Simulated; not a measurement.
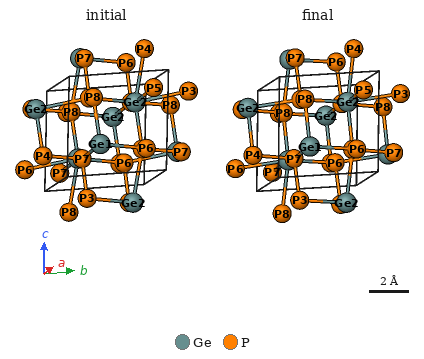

The structure of crystalline GeP3 (built on the database_166 type) (coarse preliminary run) before (left) and after (right) a relaxation, at one scale.

Style: ball-and-stick. Shown: the cell of the calculation, from a free direction.

Case: structure reported for this formula (R-3m, No. 166).

Theory: DFT PBE, scalar-relativistic, plane waves, PAW.

Input
```yaml
crystal:
  lattice:
    - [3.5250001956, 2.0351598118, 3.31067]
    - [-3.5250001956, 2.0351598118, 3.31067]
    - [0.0, -4.0703196236, 3.31067]
  atoms:
    - { symbol: Ge, position: [0.269, 0.269, 0.269] }
    - { symbol: Ge, position: [0.731, 0.731, 0.731] }
    - { symbol: P, position: [0.797, 0.252, 0.797] }
    - { symbol: P, position: [0.797, 0.797, 0.252] }
    - { symbol: P, position: [0.252, 0.797, 0.797] }
    - { symbol: P, position: [0.203, 0.748, 0.203] }
    - { symbol: P, position: [0.748, 0.203, 0.203] }
    - { symbol: P, position: [0.203, 0.203, 0.748] }
basis:
  ecutwfc: 420
kpoints:
  mp_grid: { grid: [3, 3, 3] }
hamiltonian:
  xc: pbe
scf:
  occupations: { method: gaussian, width: 0.1 }
  lower_state_search: "off"
output:
  forces: true
  stress: true
  eigenvalues: true
relax:
  adjacent_minimum: "off"
  f_tol: 0.04
  max_steps: 70
  cell: { stress_tol: 0.4 }
```

**What changed between the two?**

Over 3 accepted moves (4 points after the start) the energy falls by 0.500 eV per cell of the calculation. Largest force component: 1.3 eV/Å at the start, 0.025 eV/Å at the end. Pressure: 7.17 GPa at the start and −0.01 GPa at the end. The SCF was repeated once at an unchanged geometry on a basis and grid sized afresh for the cell, which shifted the energy by 0.6 meV per cell of the calculation at most. The largest moves relative to the cell, 0.11 Å, are those of Ge1 and Ge2. Ge1 goes along [−1 −1 −1]. By element the largest moves are Ge 0.11 Å, P 0.08 Å. The volume changes by +1.9 %, with a = b = c 5.247 → 5.271 Å (+0.5 %), α 84.4° → 85.5°, β 84.4° → 85.5°, γ 84.4° → 85.5°. Some distances before and after: P3–P7 2.114 → 2.225 Å, Ge1–P6 2.847 → 2.803 Å, Ge1–P6 (another image) 2.498 → 2.516 Å. Among the angles between lasting bonds that change: P6–Ge1–P7 100.5° → 96.8°. The space group stays R-3m (No. 166).

Limits of the set-up: the k-point mesh is coarse for a cell with partly filled bands.

The PBE cell relaxation behind this (8 atoms in its input) took 13 s of wall time on one thread (processor not recorded). The program was a development build.
